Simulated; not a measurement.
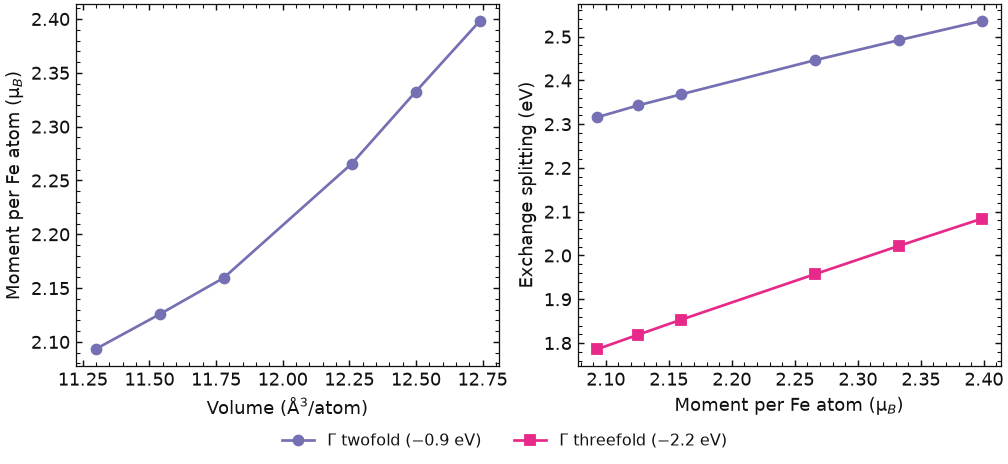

Left: net moment of the cell per Fe atom against volume. Right: exchange splitting (minority less majority energy of one level, in eV) against that moment. Levels are named by k point, degeneracy and the majority energy from the Fermi level at the middle volume.

System: bcc Fe, space group Im-3m, 1 atom in the primitive cell. The ferromagnetic cell is scaled at fixed shape and fractional positions; at the middle volume, cubic a = 2.905 Å. LDA, built-in PAW, collinear spin, ferromagnetic start, no spin-orbit coupling, 13×13×13 k mesh, 420 eV cutoff, Fermi-Dirac smearing of 0.05 eV.

How do moment and exchange splitting change with volume, and how are they related?

The moment grows from 2.09 to 2.40 μB as the cell expands, and the splittings follow: 2.32 to 2.54 eV for Γ twofold (−0.9 eV) and 1.79 to 2.08 eV for Γ threefold (−2.2 eV). Splitting over moment is 1.06 to 1.11 and 0.85 to 0.87 eV per μB, nearly constant, as the Stoner picture Δ = I·m has it.

| volume (Å³/atom) | moment (μB per Fe) | Γ twofold (−0.9 eV) | Γ threefold (−2.2 eV) |
| --- | --- | --- | --- |
| 11.30 | 2.09 | 2.32 | 1.79 |
| 11.54 | 2.13 | 2.34 | 1.82 |
| 11.78 | 2.16 | 2.37 | 1.85 |
| 12.26 | 2.27 | 2.45 | 1.96 |
| 12.50 | 2.33 | 2.49 | 2.02 |
| 12.74 | 2.40 | 2.54 | 2.08 |

The PAW data sets were made with another functional.

Time and hardware: 6 timed runs behind this (LDA single point) needed 0.81 to 1.1 s of wall time each (median 0.9 s), on 2 threads of Intel Xeon 6975P-C (Granite Rapids). Launch command: `dft run input.yaml --threads 2 --pin off --max-ram 5632MiB --backend cpu --events-out ev --progress --plain --runs-dir out`. The hosts were shared with other jobs. The program was a development build.
